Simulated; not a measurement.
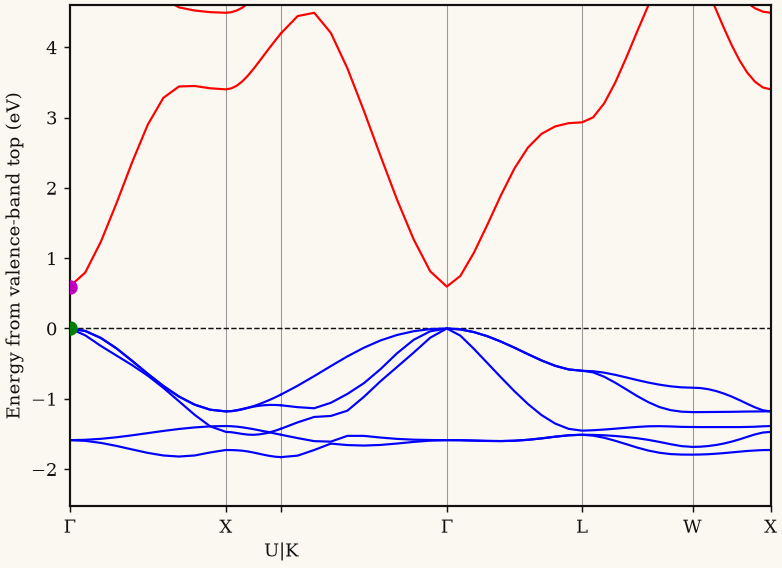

What does this figure show?

Band structure of zincblende CuCl, space group F-43m, 2 atoms in the primitive cell, relaxed with r2SCAN (cubic a = 5.357 Å). Level of theory: PBE, built-in PAW set, no spin polarisation, no spin-orbit coupling, 8×8×8 k mesh, 420 eV cutoff, Fermi-Dirac smearing of 0.02 eV. Energies are counted from the top of the valence band.

The bands leave a gap. The gap along this path is 0.60 eV and direct: both edges lie at Γ. Three bands meet at the valence-band top at Γ: it is triply degenerate (spin aside). The direct gaps are 4.58 eV at X, 3.53 eV at L and 0.60 eV at Γ.

LDA, GGA and most meta-GGA functionals understate gaps.

The PBE band structure behind this (2 atoms in its input) took 3.6 s of wall time on 2 threads of Arm Neoverse V1, with a peak memory of 0.34 GiB. The host was shared with other jobs. The program was a development build.
